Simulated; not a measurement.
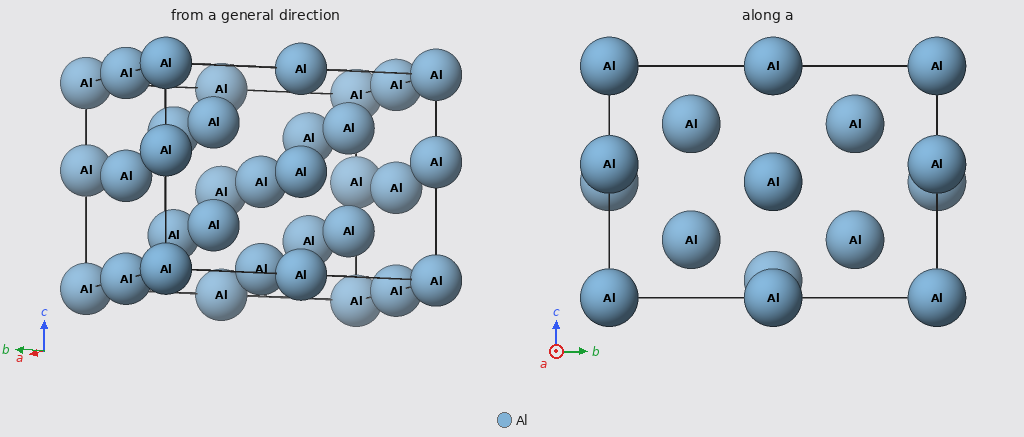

We look at a spheres-only model of the crystal from a general direction and along the a axis. Lines trace the edges of the conventional unit cell.

Cell parameters: a = 5.632 Å, b = 7.965 Å, c = 5.632 Å, α = 90.00°, β = 90.00°, γ = 90.00°.

How many atoms does the cell contain?

16 (aluminium), counting shared atoms by their share.

Give the crystal system and centring.

Body-centred orthorhombic.

What space-group symmetry does the structure have?

Imm2 (No. 44), with Al on 2a, Al on 2b, Al on 8e, Al on 2a and Al on 2b.

Source of the structure: a structure as deposited in the Crystallography Open Database. The cell was then strained or its atoms displaced on purpose. A calculation with the program used it as input.

At this level of theory the cell isn't at rest (force components up to 2.0 eV/Å), so its distances can differ from those at equilibrium, the more so the softer the solid.

Timing: the PBE+D3(BJ) single point behind this (8 atoms in its input) needed 81 s on 2 threads of Intel Xeon at 2.7 GHz, with a peak memory of 1.1 GiB. The host was shared, so the time is rough. The program was a development build.
